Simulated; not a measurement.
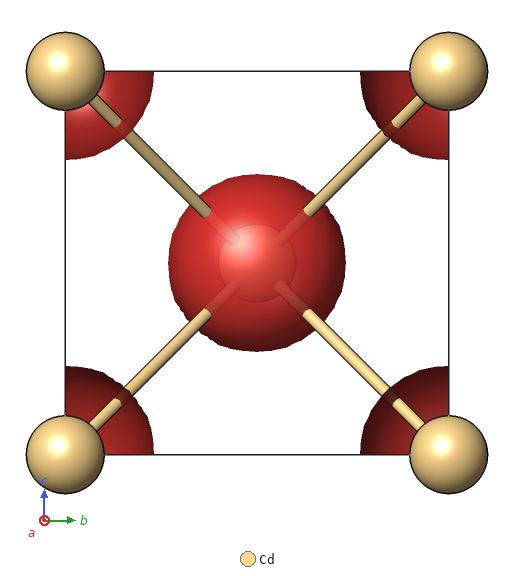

Cd. Density of the Kohn–Sham states from −9.6 to −6.4 eV about the Fermi level (the lower third of the occupied valence band), scaled to one electron a cell: red surface at 0.1 1/Å³, in the conventional cell seen along the a axis.

Space group Im-3m. This isn't the usual form at ambient conditions. The cell comes from a database of computed structures, not from a measurement.

The calculation used DFT PBE, scalar-relativistic, plane waves, PAW.

The plotted fields are those of the smooth pseudo-waves, so they aren't physical inside the PAW spheres.

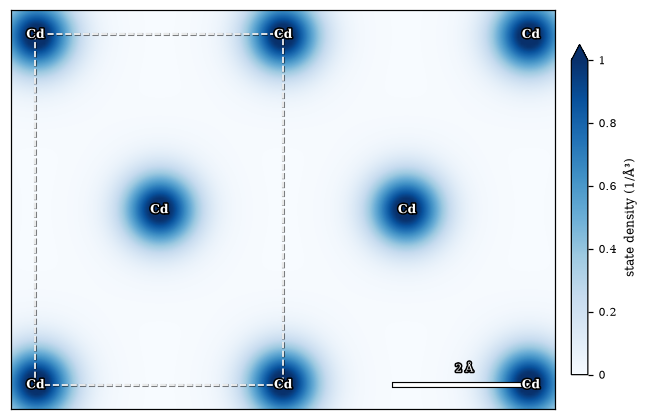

The same field as a map on the (011) plane of the conventional cell.

### Which atoms and orbitals make up these states?

Löwdin projections on the PAW files' atomic orbitals give Cd 4d (over 95 %). It nearly vanishes midway along the shortest Cd–Cd contact. Little of the density lies between the atoms' surroundings.

Run times: of two timed runs behind this, the shorter needed 3.7 s of wall time and the longer 8.7 s, on one thread of Arm Neoverse N1. Launch command: `dft run input.yaml --threads 1 --pin off --max-ram 2560MiB --backend cpu --events-out ev --progress --plain --runs-dir out`. The hosts were shared, and the program was a development build.
